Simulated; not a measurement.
Cell and atoms:

```
Cd Te
1.0
     4.76776    0.00000    0.00000
    -2.38388    4.12900    0.00000
     0.00000    0.00000    7.81995
Cd Te
2 2
Direct
  0.33333 0.66667 0.00002
  0.66667 0.33333 0.50002
  0.33333 0.66667 0.37498
  0.66667 0.33333 0.87498
```

**Interpret the file: composition, symmetry and coordination.**

Its composition is CdTe. It is primitive hexagonal, space group P6_3mc (No. 186). It adopts the structure known as wurtzite. Counting shared atoms by their share gives 2 Cd, 2 Te, or 4 atoms. The polyhedra are CdTe4 tetrahedra; they share corners. The Cd atoms are each bonded to four Te in a tetrahedral arrangement at 2.92 to 2.93 Å. Around each Te lie four Cd in a tetrahedral arrangement at 2.92 to 2.93 Å. The bonds build a three-dimensional framework.

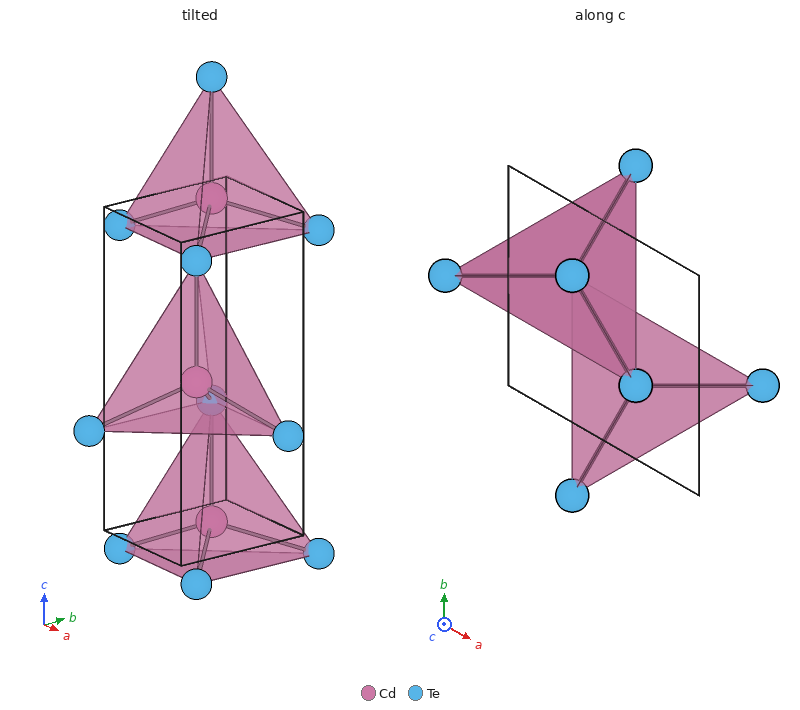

This polyhedral model is shown slightly off an axis and along the c axis. The wireframe shows the conventional unit cell. Some neighbours outside the box are added. Colours: cadmium pink, tellurium blue.

The structure comes from a structure listed in the Materials Project. Later steps of the study changed the cell or its atoms. A calculation with the program used it as input.

Timing: the run behind this (4 atoms in its input, 3 SCF iterations) took 14 s of wall time on one thread of Intel Xeon 6975P-C (Granite Rapids), with a peak memory of 0.44 GiB. Command: `dft run input.yaml --threads 1 --pin off --max-ram 2560MiB --backend cpu --events-out ev --progress --plain --runs-dir out`. The host was shared, and the program was a development build.
